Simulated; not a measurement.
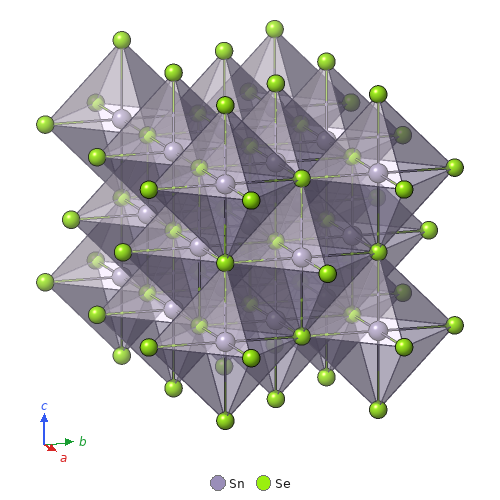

Polyhedra are drawn about Sn (bonds: Se–Sn below 3.4 Å); other atoms are plain spheres.

System SnSe (space group Fm-3m, No. 225); source of the atomic positions: coordinates from a relaxation with DFT r2SCAN, scalar-relativistic, plane waves, PAW.

**What figure surrounds each Sn atom, and what does it share with the other drawn polyhedra?**

Sn: SnSe6 octahedron, sharing corners with six neighbours and edges with twelve neighbours.

**What is the connectivity of the polyhedra: isolated, groups, chains, layers or framework?**

They form a three-dimensional framework of corner- and edge-sharing octahedra.

Cost: a run of the r2SCAN cell relaxation behind this (2 atoms in its input) needed 16 s (wall time) on one thread of Arm Neoverse V1, with a peak memory of 0.51 GiB. The host was shared with other jobs. The program was a development build.
